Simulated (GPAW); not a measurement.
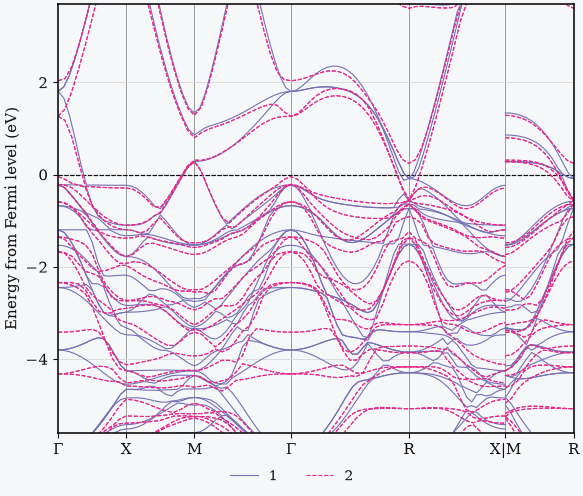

Band structures of PdAu₃, space group Pm-3m (No. 221), 4 atoms in the cell (cubic a = 4.071 Å), by two methods on the same cell. Each is counted from its own Fermi level.

Which curve is which? The methods: PBEsol+SOC, PBEsol.

Answer. 1 is PBEsol; 2 is PBEsol+SOC. PBEsol gives a metal and PBEsol+SOC gives a metal. Spin-orbit coupling splits levels that are degenerate without it.

Settings. PBEsol: PAW data sets generated in the run's folder for this functional, no spin polarisation, no spin-orbit coupling, 7×7×7 k mesh, 600 eV cutoff, Fermi-Dirac smearing of 0.05 eV (GPAW). PBEsol+SOC: PAW data sets generated in the run's folder for this functional, spin-orbit coupling, no magnetisation, 7×7×7 k mesh, 600 eV cutoff, Fermi-Dirac smearing of 0.05 eV (GPAW 26.7.0).

The cell comes from a database of computed structures, and whether it is the stable form of this composition wasn't checked. PBEsol+SOC: spin-orbit coupling was added after a scalar SCF, so levels and gaps hold it while energy, forces, pressure and moments don't. PBEsol+SOC: this program's spin-orbit splittings come out too wide for heavy elements.

Of two timed runs behind this (PBEsol band structure; inputs of 4 atoms), the shorter took 90 s of wall time and the longer 2.7 min, on one thread of Arm Neoverse V2 or Intel Xeon 6975P-C (Granite Rapids). The hosts were shared, so the times are rough.
